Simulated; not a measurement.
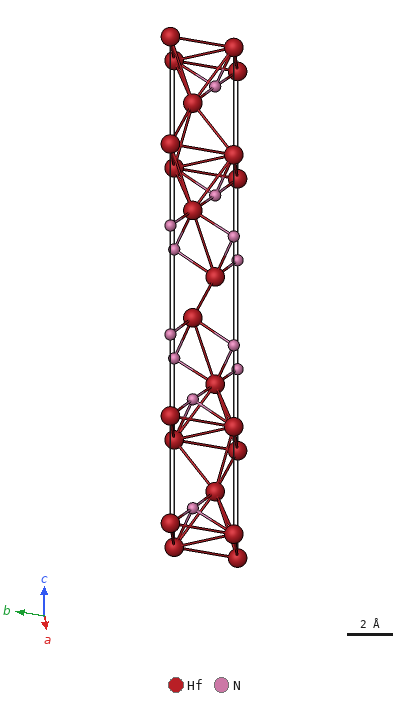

Fig. 1: The structure (ball-and-stick view of the cell 3 times as large as that of the calculation, set on its symmetry axes, seen at an oblique angle). Near neighbours in the crystal (not all of them lie inside the picture): Hf has 12 Hf at 3.12 to 3.21 Å and 3 N at 2.29 Å; Hf has 12 Hf at 3.20 to 3.21 Å and 6 N at 2.24 Å; N has 6 Hf at 2.24 to 2.29 Å.

# What a change does: single-point calculation on Hf3N2

System: Hf3N2 (5 atoms in the cell).
Method of run A: DFT r2SCAN, scalar-relativistic, plane waves, PAW, no spin polarisation.

The structure derives from a Materials Project entry. Text and figures count atoms from 1; the logs count them from 0 in places.

**The input, run A**
```yaml
crystal:
  lattice:
    - [1.5994260774, 0.9234290764, 7.7548432223]
    - [-1.5994260774, 0.9234290764, 7.7548432223]
    - [0.0, -1.8468581527, 7.7548432223]
  atoms:
    - { symbol: Hf, position: [0.77941866, 0.77941866, 0.77941866] }
    - { symbol: Hf, position: [0.22058134, 0.22058134, 0.22058134] }
    - { symbol: Hf, position: [0.0, 0.0, 0.0] }
    - { symbol: "N", position: [0.61191553, 0.61191553, 0.61191553] }
    - { symbol: "N", position: [0.38808447, 0.38808447, 0.38808447] }
basis:
  ecutwfc: 500
kpoints:
  mp_grid: { grid: [6, 6, 6] }
hamiltonian:
  xc: r2scan
scf:
  occupations: { method: gaussian, width: 0.1 }
output:
  forces: true
  stress: true
  eigenvalues: true
```

Command:
```bash
dft run input.yaml --threads 1 --pin off --max-ram 2560MiB --backend cpu --events-out ev --progress --plain --runs-dir out
```

Hardware: 1 thread of AMD EPYC (Zen 5), 176 GiB of memory available, shared host.

**Output, shortened to warnings, some set-up lines, iterations and results (run A)**
```
Basis set: ecut = 500 eV, 1733 PW (Γ), FFT grids on a1−a3, a2−a3, a3, exchange–correlation on 96×96×240 points (64 copies of the dense FFT grid, shifted against one another)
Symmetry: 12 space group operations
k-points: 32 of 216
Initial density: superposition of atomic densities (neutral atoms: chi_scale 0, normalization atom), corrected by the library's trained network
[...]
SCF iter   1: F=—  HF=-47976.786755 eV  |F-HF|=—  |Δ(HF+E_count)|=         —  Δρ=1.40e-2  dr2=4.81e-1  dr2_τ=2.77e-1  ethr=1.77e-3  ⟨swp⟩=4.6  Hψ=5032  notcnv=0  defer=8
SCF iter   2: F=—  HF=-47976.872046 eV  |F-HF|=—  |Δ(HF+E_count)|=   8.53e-2  Δρ=8.97e-3  dr2=2.31e-1  dr2_τ=3.64e-3  ethr=5.46e-4  ⟨swp⟩=2.0  Hψ=3087  notcnv=0  defer=113
SCF iter   3: F=—  HF=-47976.860921 eV  |F-HF|=—  |Δ(HF+E_count)|=   1.11e-2  Δρ=5.50e-3  dr2=1.05e-1  dr2_τ=1.34e-3  ethr=2.63e-4  ⟨swp⟩=2.0  Hψ=2375  notcnv=0  defer=113
SCF iter   4: F=—  HF=-47976.853869 eV  |F-HF|=—  |Δ(HF+E_count)|=   7.05e-3  Δρ=1.83e-3  dr2=6.72e-3  dr2_τ=1.43e-4  ethr=1.19e-4  ⟨swp⟩=2.0  Hψ=1991  notcnv=0  defer=113
SCF iter   5: F=—  HF=-47976.853283 eV  |F-HF|=—  |Δ(HF+E_count)|=   5.86e-4  Δρ=7.59e-4  dr2=8.57e-4  dr2_τ=4.51e-5  ethr=7.63e-6  ⟨swp⟩=2.0  Hψ=2553  notcnv=0  defer=113
SCF iter   6: F=—  HF=-47976.853491 eV  |F-HF|=—  |Δ(HF+E_count)|=   2.08e-4  Δρ=5.84e-4  dr2=3.19e-4  dr2_τ=3.85e-5  ethr=9.74e-7  ⟨swp⟩=2.0  Hψ=2991  notcnv=0  defer=113
SCF iter   7: F=—  HF=-47976.853127 eV  |F-HF|=—  |Δ(HF+E_count)|=   3.64e-4  Δρ=2.17e-4  dr2=3.88e-5  dr2_τ=4.39e-6  ethr=3.62e-7  ⟨swp⟩=2.0  Hψ=2982  notcnv=0  defer=113
SCF iter   8: F=—  HF=-47976.853130 eV  |F-HF|=—  |Δ(HF+E_count)|=   2.55e-6  Δρ=1.05e-4  dr2=1.09e-5  dr2_τ=1.06e-6  ethr=4.41e-8  ⟨swp⟩=2.0  Hψ=3104  notcnv=0  defer=113
SCF iter   9: F=—  HF=-47976.853129 eV  |F-HF|=—  |Δ(HF+E_count)|=   9.39e-7  Δρ=2.84e-5  dr2=6.79e-7  dr2_τ=1.16e-7  ethr=1.24e-8  ⟨swp⟩=2.0  Hψ=2606  notcnv=0  defer=113
SCF iter  10: F=-47976.853129 eV  HF=-47976.853129 eV  |F-HF|=4.96e-8  |Δ(HF+E_count)|=   1.62e-7  Δρ=1.02e-5  dr2=9.83e-8  dr2_τ=1.63e-9  ethr=1.14e-10  ⟨swp⟩=8.3  Hψ=8107  …
SCF 1 converged in 10 iterations: F = -47976.853129 eV  dr2 = 9.83e-8
SCF converged after 10 iterations
Free energy (F): -47976.853129 eV
Harris-Foulkes:  -47976.853129 eV  (|F-HF|=4.96e-8)
Internal energy: -47976.843803 eV  (E = F + TS)
E sigma→0 (E₀):  -47976.848466 eV
Entropy (-TS):   -0.009326 eV (-1.865 meV/atom)
Fermi energy:    22.082420 eV
--- Per-component energies (eV) ---
  E_band       = 323.498434
  E_kinetic    = 1538.510081
  E_local      = -14656.405377  (includes V_loc(G=0)·N_el)
  E_nonlocal   = -3654.893566
  E_hartree    = 6936.492162
  E_xc         = -972.945426
  E_vxc        = -1053.331001  (∫ρ·V_xc dr)
  E_paw        = -21114.377818  (= ΣΔE_a)
  E_vpaw       = 4223.955300  (= ΣTr[D̂ρ^β])
  E_aug_tail   = 0.000032  (compensation charges beyond the density's cutoff)
  E_vtau       = 52.682045  (kinetic-family band-sum trace: ∫τ·v_τ [+ j·A + Jᵃ·Aᵃ] dr)
  E_ewald      = -16054.129329
  E_core_change = 0.905436  (= ΣΔE_core)
  E_smearing   = -0.009326  (= −TS)
  E_closure    = 0.000000  (closes the sum)
  Σ components = -47976.853129   (vs F -47976.853129, Δ=0.00e0)
--- Forces (eV/Å), atoms counted from 1 ---
  atom   1  Hf    -0.00000000     0.00000000     0.10474149
  atom   2  Hf     0.00000000    -0.00000000    -0.10474149
  atom   3  Hf     0.00000000     0.00000000     0.00000000
  atom   4  N      0.00000000     0.00000000     0.03002689
  atom   5  N      0.00000000    -0.00000000    -0.03002689
  max |Σ_I F_I| component: 2.78e-17 eV/Å
--- Stress (GPa, compression-positive) ---
        2.025606       0.000000      -0.000000
        0.000000       2.025606      -0.000000
       -0.000000      -0.000000       1.478723
  P = ⅓ Tr σ = 1.8433 GPa (18.433 kbar)
```

Run B used a changed input.

**The two runs side by side**

```tsv
quantity	run A	run B
outcome	converged	converged
free energy per atom (eV)	−9595.3706	−9595.3704
energy per atom, smearing taken to zero (eV)	−9595.3697	−9595.3699
gap on the mesh (eV)	0.00	0.00
pressure (GPa)	1.84	1.99
largest force (eV/Å)	0.105	0.131
SCF iterations	10	11
irreducible k-points	32	189
plane waves at Γ	1733	1733
wall time (shared host)	7.1 s	44 s
```

Which change of the input explains these differences?

The change (lines with − go, lines with + come):
```diff
-  mp_grid: { grid: [6, 6, 6] }
+  mp_grid: { grid: [12, 12, 12] }
+  populations: true
```

The free energy of run B is 0.19 meV per atom higher, which measures how much it depends on this numerical setting. The pressure goes from 1.84 to 1.99 GPa. The largest force goes from 0.105 to 0.131 eV/Å. The SCF takes 11 iterations against 10. The irreducible k-points go from 32 to 189. On the same kind of shared host run B took about 6.2 times as long.

**Output, shortened to warnings, some set-up lines, iterations and results (run B)**
```
Basis set: ecut = 500 eV, 1733 PW (Γ), FFT grids on a1−a3, a2−a3, a3, exchange–correlation on 96×96×240 points (64 copies of the dense FFT grid, shifted against one another)
Symmetry: 12 space group operations
k-points: 189 of 1728
Initial density: superposition of atomic densities (neutral atoms: chi_scale 0, normalization atom), corrected by the library's trained network
[...]
SCF iter   1: F=—  HF=-47976.792352 eV  |F-HF|=—  |Δ(HF+E_count)|=         —  Δρ=1.45e-2  dr2=5.25e-1  dr2_τ=2.80e-1  ethr=1.77e-3  ⟨swp⟩=4.7  Hψ=29740  notcnv=0  defer=70
SCF iter   2: F=—  HF=-47976.874174 eV  |F-HF|=—  |Δ(HF+E_count)|=   8.18e-2  Δρ=9.28e-3  dr2=2.55e-1  dr2_τ=3.75e-3  ethr=5.97e-4  ⟨swp⟩=2.0  Hψ=17979  notcnv=0  defer=660
SCF iter   3: F=—  HF=-47976.861629 eV  |F-HF|=—  |Δ(HF+E_count)|=   1.25e-2  Δρ=5.65e-3  dr2=1.15e-1  dr2_τ=1.42e-3  ethr=2.90e-4  ⟨swp⟩=2.1  Hψ=14429  notcnv=0  defer=660
SCF iter   4: F=—  HF=-47976.853089 eV  |F-HF|=—  |Δ(HF+E_count)|=   8.54e-3  Δρ=1.92e-3  dr2=7.98e-3  dr2_τ=1.65e-4  ethr=1.31e-4  ⟨swp⟩=2.0  Hψ=11809  notcnv=0  defer=660
SCF iter   5: F=—  HF=-47976.852351 eV  |F-HF|=—  |Δ(HF+E_count)|=   7.38e-4  Δρ=7.94e-4  dr2=8.90e-4  dr2_τ=4.69e-5  ethr=9.07e-6  ⟨swp⟩=2.0  Hψ=13855  notcnv=0  defer=660
SCF iter   6: F=—  HF=-47976.852558 eV  |F-HF|=—  |Δ(HF+E_count)|=   2.07e-4  Δρ=5.99e-4  dr2=3.29e-4  dr2_τ=4.05e-5  ethr=1.01e-6  ⟨swp⟩=2.0  Hψ=17714  notcnv=0  defer=660
SCF iter   7: F=—  HF=-47976.852185 eV  |F-HF|=—  |Δ(HF+E_count)|=   3.73e-4  Δρ=2.23e-4  dr2=4.23e-5  dr2_τ=4.42e-6  ethr=3.74e-7  ⟨swp⟩=2.0  Hψ=17630  notcnv=0  defer=660
SCF iter   8: F=—  HF=-47976.852196 eV  |F-HF|=—  |Δ(HF+E_count)|=   1.11e-5  Δρ=1.09e-4  dr2=1.13e-5  dr2_τ=1.12e-6  ethr=4.80e-8  ⟨swp⟩=2.0  Hψ=18330  notcnv=0  defer=660
SCF iter   9: F=—  HF=-47976.852195 eV  |F-HF|=—  |Δ(HF+E_count)|=   1.23e-6  Δρ=2.97e-5  dr2=7.50e-7  dr2_τ=1.24e-7  ethr=1.29e-8  ⟨swp⟩=2.0  Hψ=15405  notcnv=0  defer=660
SCF iter  10: F=—  HF=-47976.852195 eV  |F-HF|=—  |Δ(HF+E_count)|=   1.66e-7  Δρ=1.03e-5  dr2=1.02e-7  dr2_τ=1.81e-9  ethr=8.53e-10  ⟨swp⟩=2.0  Hψ=17680  notcnv=0  defer=660
SCF iter  11: F=-47976.852195 eV  HF=-47976.852195 eV  |F-HF|=3.57e-9  |Δ(HF+E_count)|=  6.11e-10  Δρ=2.51e-6  dr2=6.13e-9  dr2_τ=3.69e-10  ethr=1.14e-10  ⟨swp⟩=9.8  Hψ=42467 …
SCF 1 converged in 11 iterations: F = -47976.852195 eV  dr2 = 6.13e-9
SCF converged after 11 iterations
Free energy (F): -47976.852195 eV
Harris-Foulkes:  -47976.852195 eV  (|F-HF|=3.57e-9)
Internal energy: -47976.846312 eV  (E = F + TS)
E sigma→0 (E₀):  -47976.849254 eV
Entropy (-TS):   -0.005883 eV (-1.177 meV/atom)
Fermi energy:    22.041999 eV
--- Per-component energies (eV) ---
  E_band       = 323.261469
  E_kinetic    = 1538.514700
  E_local      = -14656.155744  (includes V_loc(G=0)·N_el)
  E_nonlocal   = -3654.877854
  E_hartree    = 6936.257450
  E_xc         = -972.958593
  E_vxc        = -1053.331857  (∫ρ·V_xc dr)
  E_paw        = -21114.402412  (= ΣΔE_a)
  E_vpaw       = 4223.921036  (= ΣTr[D̂ρ^β])
  E_aug_tail   = 0.000032  (compensation charges beyond the density's cutoff)
  E_vtau       = 52.672302  (kinetic-family band-sum trace: ∫τ·v_τ [+ j·A + Jᵃ·Aᵃ] dr)
  E_ewald      = -16054.129329
  E_core_change = 0.905436  (= ΣΔE_core)
  E_smearing   = -0.005883  (= −TS)
  E_closure    = -0.000000  (closes the sum)
  Σ components = -47976.852195   (vs F -47976.852195, Δ=0.00e0)
--- Forces (eV/Å), atoms counted from 1 ---
  atom   1  Hf     0.00000000     0.00000000     0.13091527
  atom   2  Hf    -0.00000000    -0.00000000    -0.13091527
  atom   3  Hf     0.00000000     0.00000000     0.00000000
  atom   4  N      0.00000000     0.00000000     0.04117037
  atom   5  N      0.00000000    -0.00000000    -0.04117037
  max |Σ_I F_I| component: 3.47e-17 eV/Å
--- Stress (GPa, compression-positive) ---
        2.140429       0.000000      -0.000000
        0.000000       2.140429      -0.000000
       -0.000000      -0.000000       1.699947
  P = ⅓ Tr σ = 1.9936 GPa (19.936 kbar)
--- Löwdin populations: 5 sites ---
  site symbol       q [e]
     0     Hf     25.5621
     1     Hf     25.5621
     2     Hf     25.1920
     3      N      5.7189
     4      N      5.7189
  spilling = 0.002798 (of n_electrons = 88.000000)
```

For both runs: Spin–orbit coupling is left out, which matters for Hf.
